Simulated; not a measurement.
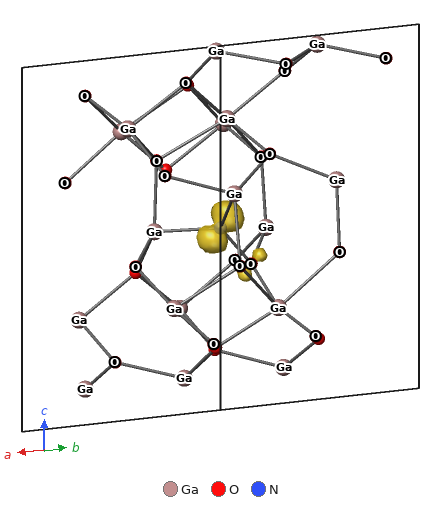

Figure 1: Interstitial N in Ga2O3 (40-site supercell, relaxed). Spin density (up less down): yellow surfaces at +0.3, none at −0.3 e/Å³, in the supercell (defect at the centre) seen along [110].

Host space group C2/m; k mesh 2×2×1, Gaussian smearing of 0.05 eV; spin-polarised. The N atom has relaxed 0.9 Å away from where it was put; distances are from its end position. Periodic copies of the defect are only 6.1 Å apart, so its states may overlap. The defect started at one place with small seeded moments; other sites and spin states weren't tried.

Theory: DFT PBE, scalar-relativistic, plane waves, PAW.

Core electrons are frozen (PAW), so the fields are smoothed inside the atomic spheres.

How large is the moment, and where does it sit?

The supercell carries 1.0 μB.
The unpaired spin is localised: over 95 % of it stands above the even share that like atoms far from the site hold, and about 85 % lies on the two atoms within 1.6 Å of the site, out of 41. The largest shares are on the N atom at the site (65 %), one O atom 1.4 Å from the site (20 %), one O atom 2.5 Å from the site (under 10 %) and one O atom 2.6 Å from the site (under 10 %).
Shares are sums over atomic cells sized by the Bader volumes, so neighbours' cells catch the tails of the central atom's orbitals, and their own moments can be near zero or opposite.

Run times: 2.1 min (neutral defect) and 6.2 s (perfect supercell), on 4 threads of Arm Neoverse V2, on a shared host.
